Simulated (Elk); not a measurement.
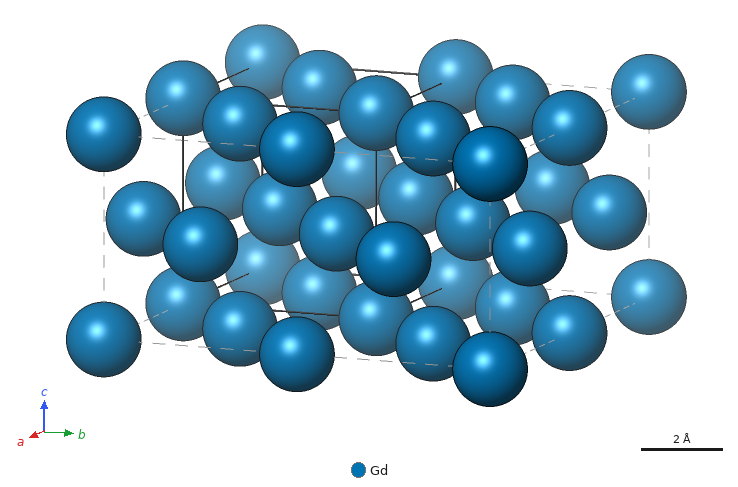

Crystal structure, spheres-only style, seen slightly off an axis. A block of 2×2×1 cells is shown, with one conventional unit cell in solid outline.

- The element is gadolinium.
- The atoms follow space group Fm-3m (No. 225); the Bravais lattice is face-centred cubic.
- Type of structure: face-centred cubic (Cu type).
- The cell holds four atoms.
- Gd is coordinated by twelve Gd in a cuboctahedral arrangement at about 3.7 Å.

The initial geometry was a structure listed in the Materials Project. Earlier steps of the study may have refined or changed the cell and positions. It was run through Elk as a DFT input.

Timing: the Elk run behind this (2 atoms in its input) took 46 s on 2 threads of Intel Xeon Platinum 8488C (Sapphire Rapids). Command: `OMP_NUM_THREADS=2 elk`. The host was shared with other jobs.
